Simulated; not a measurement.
# Energy of PtTe2 along an even scaling of the cell

System: PtTe2 (P-3m1, 3 atoms in the cell).
Method: Kohn-Sham DFT of a periodic cell, PBEsol, built-in PAW, no spin polarisation.

The 5 runs differ only in the geometry, by an even scaling of the cell at fixed fractional positions. The structure derives from an entry of the Crystallography Open Database.

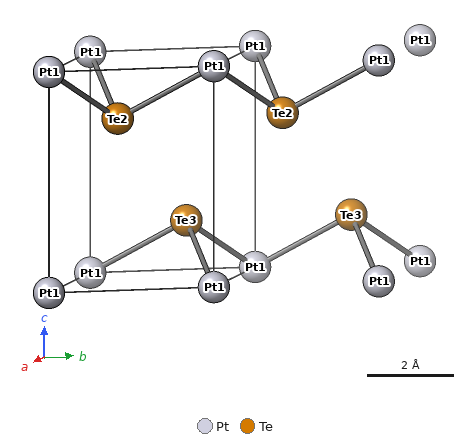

Figure 1. The structure of run 3 (ball-and-stick view of the cell of the calculation, repeated 1 × 2 × 1, seen slightly off an axis; atoms are numbered from 1 in the order of the input).

### Input of run 3
```yaml
crystal:
  lattice:
    - [4.01, 0.0, 0.0]
    - [-2.005, 3.4727618692, 0.0]
    - [0.0, 0.0, 5.201]
  atoms:
    - { symbol: Pt, position: [0.0, 0.0, 0.0] }
    - { symbol: Te, position: [0.6666666667, 0.3333333333, 0.75] }
    - { symbol: Te, position: [0.3333333333, 0.6666666667, 0.25] }
hamiltonian:
  xc: pbesol
  pseudopotentials: { kind: paw }
kpoints:
  mp_grid: { grid: [8, 8, 5] }
scf:
  occupations: { method: fermi_dirac, width: 0.05 }
output:
  forces: true
  stress: true
  eigenvalues: true
```

Command:
```bash
dft run input.yaml --threads 2 --pin off --max-ram 5632MiB --backend cpu --events-out ev --progress --plain --runs-dir out
```

Run 4 differs from it as follows:
```diff
-    - [4.01, 0.0, 0.0]
-    - [-2.005, 3.4727618692, 0.0]
-    - [0.0, 0.0, 5.201]
+    - [4.0365570653, 0.0, 0.0]
+    - [-2.0182785327, 3.4957609624, 0.0]
+    - [0.0, 0.0, 5.2354447124]
```

### Results, with one run withheld

| run | volume per atom (Å³) | free energy per atom, from the lowest run given (meV) | pressure (GPa) |
| --- | --- | --- | --- |
| 1 | 23.177 | 47.04 | 9.70 |
| 2 | 23.660 | 22.39 | 6.71 |
| 3 | 24.143 | 6.24 | 4.06 |
| 4 | 24.626 | ? | ? |
| 5 | 25.591 | 0.00 | −2.31 |

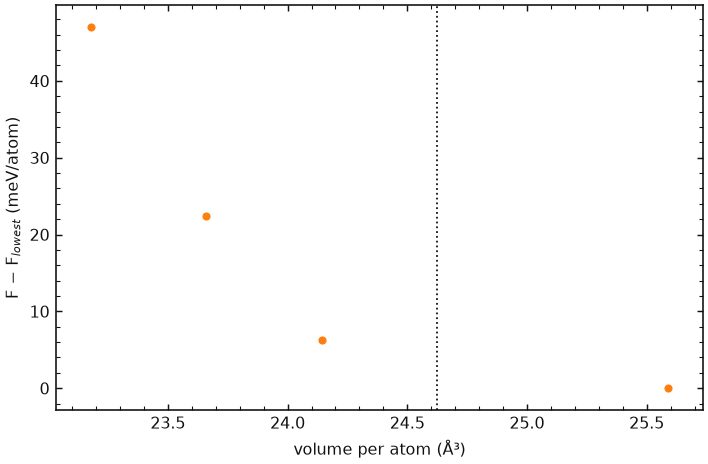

Figure 2. Free energy per atom of the runs given; the dotted line marks run 4.

What should run 4 give?

A quadratic polynomial in V^(−2/3) (the Birch–Murnaghan form), fitted to the 4 runs given, misses them by at most 0.06 meV per atom. With x = V^(−2/3) − 0.11980 Å⁻², it reads F = 6.8887 + 7980.1 x + 1.3985e+06 x² (meV per atom). At run 4 it gives −2.50 meV per atom, and the run itself gives −2.35. The slope of the fit gives a pressure −dF/dV of 1.71 GPa there, and the run prints 1.69 GPa. The fit has its minimum at 25.004 Å³ per atom, where V d²F/dV² gives 109 GPa. Cell shape and fractional positions are held, so this is the stiffness under even scaling; the relaxed bulk modulus wasn't computed and can be far lower in a crystal of layers, chains or molecules like this one.

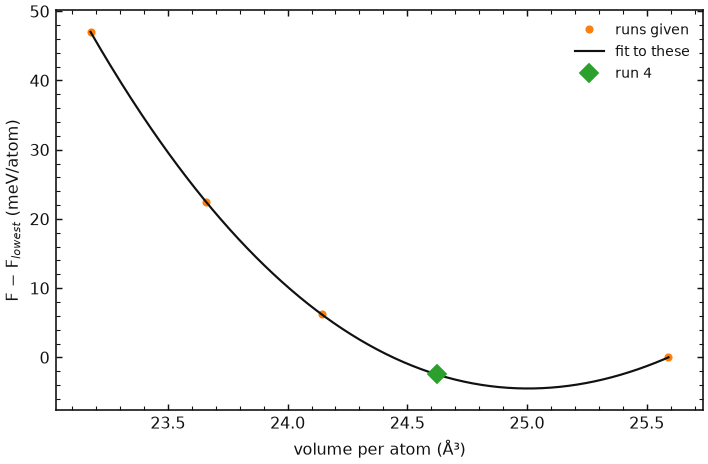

Figure 3. The fit and the withheld run.

### Output, shortened to warnings, some set-up lines, iterations and results (run 4)
```
Basis set: ecut = 420 eV, 1421 PW (Γ), exchange–correlation on 54×54×72 points (8 copies of the dense FFT grid, shifted against one another)
Symmetry: 12 space group operations
k-points: 40 of 320
Initial density: superposition of atomic densities (neutral atoms: chi_scale 0, normalization atom), corrected by the library's trained network
[...]
SCF iter   1: F=—  HF=-26188.053977 eV  |F-HF|=—  |Δ(HF+E_count)|=         —  Δρ=4.11e-3  dr2=1.29e-2  ethr=1.77e-3  ⟨swp⟩=6.5  Hψ=5254  notcnv=0
SCF iter   2: F=—  HF=-26188.053827 eV  |F-HF|=—  |Δ(HF+E_count)|=   1.50e-4  Δρ=2.84e-3  dr2=9.04e-3  ethr=2.57e-5  ⟨swp⟩=2.2  Hψ=2682  notcnv=0  defer=5
SCF iter   3: F=—  HF=-26188.050535 eV  |F-HF|=—  |Δ(HF+E_count)|=   3.29e-3  Δρ=5.05e-4  dr2=2.06e-4  ethr=1.81e-5  ⟨swp⟩=2.0  Hψ=2220  notcnv=0  defer=5
SCF iter   4: F=—  HF=-26188.050495 eV  |F-HF|=—  |Δ(HF+E_count)|=   3.99e-5  Δρ=1.05e-4  dr2=8.23e-6  ethr=4.12e-7  ⟨swp⟩=2.0  Hψ=2034  notcnv=0  defer=5
SCF iter   5: F=—  HF=-26188.050489 eV  |F-HF|=—  |Δ(HF+E_count)|=   6.02e-6  Δρ=2.48e-5  dr2=5.40e-7  ethr=1.65e-8  ⟨swp⟩=2.1  Hψ=1953  notcnv=0  defer=5
SCF iter   6: F=-26188.050489 eV  HF=-26188.050489 eV  |F-HF|=7.69e-9  |Δ(HF+E_count)|=   3.10e-7  Δρ=4.37e-6  dr2=1.62e-8  ethr=2.00e-10  ⟨swp⟩=6.6  Hψ=5097  notcnv=0
SCF 1 converged in 6 iterations: F = -26188.050489 eV  dr2 = 1.62e-8
SCF converged after 6 iterations
Free energy (F): -26188.050489 eV
Harris-Foulkes:  -26188.050489 eV  (|F-HF|=7.69e-9)
Internal energy: -26188.037632 eV  (E = F + TS)
E sigma→0 (E₀):  -26188.044061 eV
Entropy (-TS):   -0.012857 eV (-4.286 meV/atom)
Fermi energy:    13.629065 eV
--- Per-component energies (eV) ---
  E_band       = -711.773140
  E_kinetic    = 1003.188128
  E_local      = -4603.723900  (includes V_loc(G=0)·N_el)
  E_nonlocal   = -413.355830
  E_hartree    = 2434.164405
  E_xc         = -509.040424
  E_vxc        = -513.374316  (∫ρ·V_xc dr)
  E_paw        = -18486.513496  (= ΣΔE_a)
  E_vpaw       = -1052.838974  (= ΣTr[D̂ρ^β])
  E_aug_tail   = -0.000140  (compensation charges beyond the density's cutoff)
  E_ewald      = -5613.792986
  E_core_change = 1.036612  (= ΣΔE_core)
  E_smearing   = -0.012857  (= −TS)
  E_closure    = -0.000000  (closes the sum)
  Σ components = -26188.050489   (vs F -26188.050489, Δ=0.00e0)
--- Forces (eV/Å), atoms counted from 1 ---
  atom   1  Pt    -0.00000000    -0.00000000     0.00000000
  atom   2  Te     0.00000000     0.00000000    -0.50674540
  atom   3  Te    -0.00000000    -0.00000000     0.50674540
  max |Σ_I F_I| component: 7.23e-20 eV/Å
--- Stress (GPa, compression-positive) ---
        1.797251      -0.000000      -0.000000
       -0.000000       1.797251       0.000000
       -0.000000       0.000000       1.461815
  P = ⅓ Tr σ = 1.6854 GPa (16.854 kbar)
```

Notes: Spin–orbit coupling is left out, which matters for Pt.

Cost: 5 timed runs behind this (PBEsol single point; inputs of 3 atoms) took 2.7 to 3.1 s of wall time each (median 3 s), on 2 threads of Intel Xeon at 2.7 GHz. The hosts were shared, and the program was a development build.
